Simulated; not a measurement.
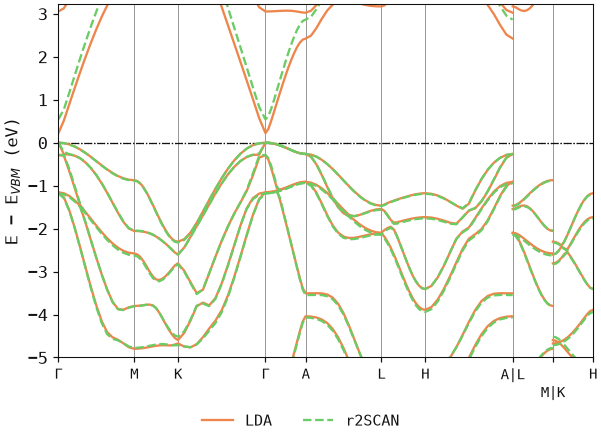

Band structures of InGaN2, space group P3m1 (No. 156), 4 atoms in the cell (a = 3.399 Å, c = 5.552 Å (hexagonal axes)), by two methods on the same cell. Each is counted from its own valence-band top.

Q: How do the methods compare?

A: LDA gives a gap of 0.22 eV along the path and r2SCAN gives a gap of 0.54 eV along the path. Over the top 3 filled bands the two differ by 0.01 eV on average.

Settings. LDA: built-in PAW, no spin polarisation, no spin-orbit coupling, 9×9×5 k mesh, 420 eV cutoff, Fermi-Dirac smearing of 0.05 eV. r2SCAN: built-in PAW, no spin polarisation, no spin-orbit coupling, 9×9×5 k mesh, 500 eV cutoff, Fermi-Dirac smearing of 0.05 eV.

The cell is at −5 GPa in r2SCAN and −9 GPa in LDA. The PAW data sets were made with another functional. LDA, GGA and most meta-GGA functionals understate gaps. The cell comes from a database of computed structures, and whether it is the stable form of this composition wasn't checked.

Wall times with 4 atoms in the input: LDA band structure, 5 s; r2SCAN band structure, 7.7 s. They ran on 2 threads of Intel Xeon 6975P-C (Granite Rapids). The times give a sense of scale, and aren't a controlled comparison. The hosts were shared, so the times are rough. The program was a development build.
